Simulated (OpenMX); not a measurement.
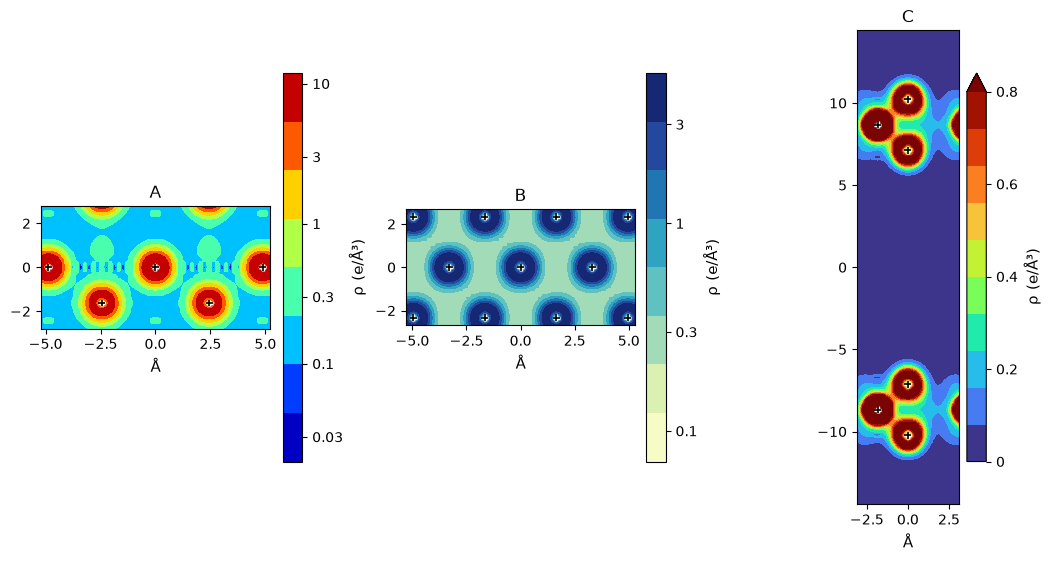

The valence electron density of 3 systems, each on a plane through atoms (crosses mark nuclei in the plane).

All numbers below come from Kohn-Sham DFT of a periodic cell, PBE, OpenMX 2013 PBE set in OpenMX 3.8.5.

System 1: AgRh, the (110) plane of the conventional cell. Space group P-6m2; a structure from a database of computed crystals, not necessarily the ambient phase; computed pressure about −4 GPa in this cell.

```
CELL_PARAMETERS angstrom
2.81414 0.00000 0.00000
-1.40707 2.43712 0.00000
0.00000 0.00000 4.87188
ATOMIC_POSITIONS crystal
Ag 0.00000 0.00000 0.50000
Rh 0.66667 0.33333 0.00000
```

System 2: Ta, the (101̄) plane of the conventional cell. Space group Im-3m; computed pressure about 5 GPa in this cell.

```
Ta
1.0
     3.30256    0.00000    0.00000
     0.00000    3.30256    0.00000
     0.00000    0.00000    3.30256
Ta
2
Direct
  0.00000 0.00000 0.00000
  0.50000 0.50000 0.50000
```

System 3: MoS2 (slab), the (110) plane of the calculation cell, a cut from vacuum to vacuum. Not relaxed (largest force component 0.7 eV/Å).

```cif
data_structure
_symmetry_space_group_name_H-M 'P 1'
_symmetry_Int_Tables_number 1
_cell_length_a 3.1841
_cell_length_b 3.1841
_cell_length_c 35.4372
_cell_angle_alpha 90.000
_cell_angle_beta 90.000
_cell_angle_gamma 120.000
_cell_volume 311.15
loop_
_atom_site_label
_atom_site_type_symbol
_atom_site_fract_x
_atom_site_fract_y
_atom_site_fract_z
_atom_site_occupancy
S1 S 0.33333 0.66667 0.21164 1
Mo1 Mo 0.00000 0.00000 0.25542 1
S2 S 0.33333 0.66667 0.29920 1
S3 S 0.33333 0.66667 0.70080 1
Mo2 Mo 0.00000 0.00000 0.74458 1
S4 S 0.33333 0.66667 0.78836 1
```

### Which map belongs to which system?

Panel A is system 1, AgRh: the plane holds Ag and Rh. Ag–Rh (2.93 Å): ρ is about 0.22 e/Å³ halfway. Panel B is system 2, Ta: the plane holds Ta. Ta–Ta (2.86 Å): ρ at the midpoint is about 0.3 e/Å³. Panel C is system 3, MoS2: the plane holds S and Mo. Mo–S (2.41 Å): ρ is about 0.57 e/Å³ halfway.

Wall time of the runs: PBE band structure, 48 s; PBE single point (2 runs, 2 to 6 atoms), 74 s to 5.3 min each. They ran on one thread of various Arm Neoverse and Intel Xeon processors. Launch command of the longest: `openmx MoS2.dat -nt 1 > MoS2.std`. Each time covers all that its run computed. The hosts were shared with other jobs, which can slow a run.
